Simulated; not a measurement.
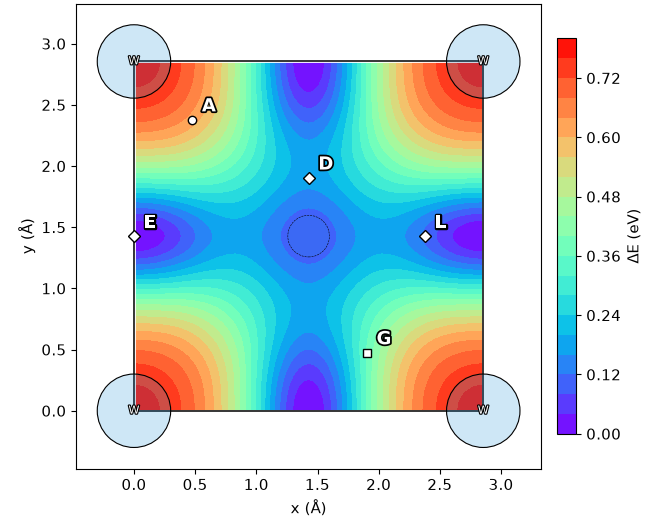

O on a W(100) slab cut from the Fm-3m phase, its upper half relaxed before the scan (12 atoms of substrate and one adsorbate in a 2 × 2 cell). O is moved over the surface cell; relaxed at each place: the height of the adsorbate's atoms; substrate rigid; the origin of the map has the adsorbate above W9. Places are given modulo a cell vector. The map is drawn in real space over the plane of the surface. The grid has 6 × 6 points; 10 points were computed and 26 follow by symmetry. Places are given in fractions of the 1 × 1 surface cell. All energies are given in eV relative to the lowest grid point. The runs have no spin polarisation; a magnetic state may lie lower. All numbers below come from an electronic-structure code, DFT PBE, scalar-relativistic, plane waves, PAW. Settings: cutoff 420 eV, k-mesh 5×5×1, gaussian smearing 0.1 eV, no spin polarisation.

Drawn: filled contours, labelled circles for the atoms of the top layer and small ones for the second layer, the outline of one cell of the plane, lettered points. Between grid points the surface is interpolated.

Question: What kind of point is each of D, E, G: minimum, saddle, maximum or slope?

Answer: D: saddle point; E: minimum; G: on a slope. (In these two coordinates alone; a stationary point may lie a little off the grid point.)

Question: Rank the lettered points by energy, lowest first.

Answer: E (0.00 eV), L (0.11 eV), D (0.18 eV), G (0.36 eV), A (0.62 eV).

PAW datasets: the set soft_1.

Run time: a run of the calculation behind this (13 atoms in its input) needed 8.6 min of wall time on 4 threads of Intel Xeon Platinum 8259CL (Skylake/Cascade Lake). The command was `dft run input.yaml --threads 4 --pin off --max-ram 12288MiB --backend cpu --events-out ev --progress --plain --runs-dir out`. The host was shared, so the time is rough. The program was a development build.
